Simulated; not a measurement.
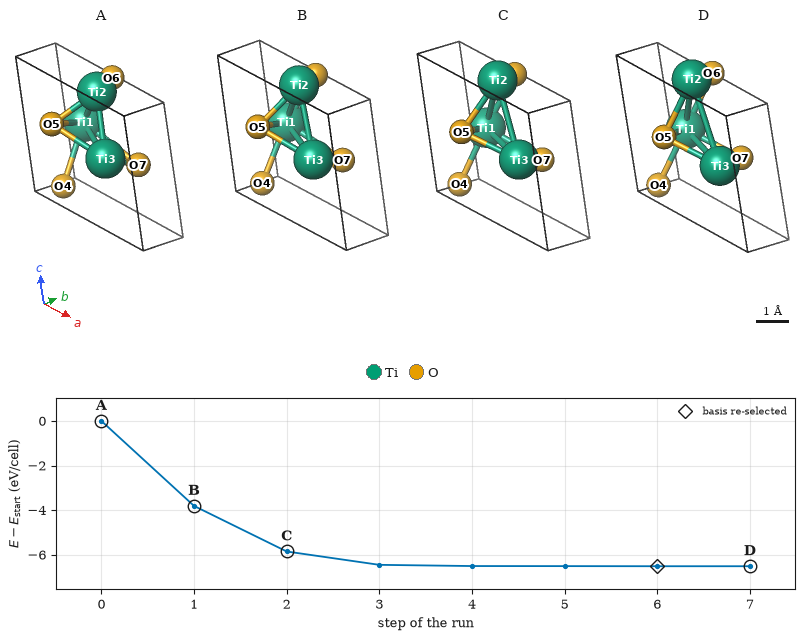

Frames of a relaxation of solid Ti₃O₄ (set up in P1), marked on the history of the run. The picture is a ball-and-stick view of the cell of the calculation, reduced to other axes, seen slightly off an axis. Lengths and directions refer to the drawn axes.

Case: all atoms moved at random, sigma 0.25 Å for each component, cell strained at random, sigma 0.01; relaxed back.

The calculation used an electronic-structure code, DFT PBEsol, scalar-relativistic, plane waves, PAW. Set-up: plane-wave cutoff 420 eV; k-point mesh 12 × 12 × 12; occupations gaussian; smearing width 0.15 eV; no spin polarisation; cell and atoms relaxed; force threshold 0.01 eV/Å; at most 80 steps.

**Describe the path.**

The run was cut off at its time limit before the program reported convergence, but its last step already meets the force threshold: the largest component is 0.00067 eV/Å against 0.01 eV/Å. The pressure is within 0.01 GPa of its target. Over 6 accepted moves (7 points after the start) the energy falls by 6.513 eV per cell of the calculation. Largest force component: 10 eV/Å at the start, 0.00067 eV/Å at the end. The pressure goes from 40.97 to 0.00 GPa. At 1 point the geometry stayed and the basis and grid were re-selected for the new cell (energy shift of 4.9 meV per cell of the calculation at most each time). The atom that moves furthest relative to the cell is Ti2 (0.54 Å along [−1 −1 2]). By element the largest moves are Ti 0.54 Å, O 0.53 Å. The volume changes by +1.1 %, with a 4.050 → 4.100 Å (+1.2 %), b 4.096 → 4.100 Å (+0.1 %), c 4.926 → 4.980 Å (+1.1 %), α 113.8° → 114.3°, β 112.8° → 114.3°, γ 91.5° → 90.0°. Near-neighbour distances that change, for instance: Ti2–Ti3 2.150 → 2.881 Å, Ti1–Ti2 3.473 → 2.881 Å, Ti2–O6 2.562 → 2.050 Å, Ti2–Ti3 (another image) 3.366 → 2.881 Å. New near contacts form, among them: Ti2–O6 (2.56 → 2.05 Å). Bond angles that change, for instance: Ti2–O4–Ti2 140.6° → 180.0°, Ti1–O4–Ti3 142.4° → 180.0°, Ti2–O4–Ti3 56.6° → 90.0°. The space group (tolerance 0.01 Å) goes from P1 (No. 1) to I4/mmm (No. 139). Cost: 21 min on 2 threads of Arm Neoverse V1, with other jobs on the host, peak memory 1.7 GiB. Energy changes below include the shifts from bases selected anew. From step 0 to 1: Ti and O atoms move most (0.18 Å), volume +6.2 %, energy −3.809 eV per cell of the calculation. From step 1 to 2: O atoms move most (0.20 Å), volume −0.7 %, energy −2.043 eV per cell of the calculation. From step 2 to 7: Ti2 moves most (0.19 Å), volume −4.1 %, energy −0.661 eV per cell of the calculation.
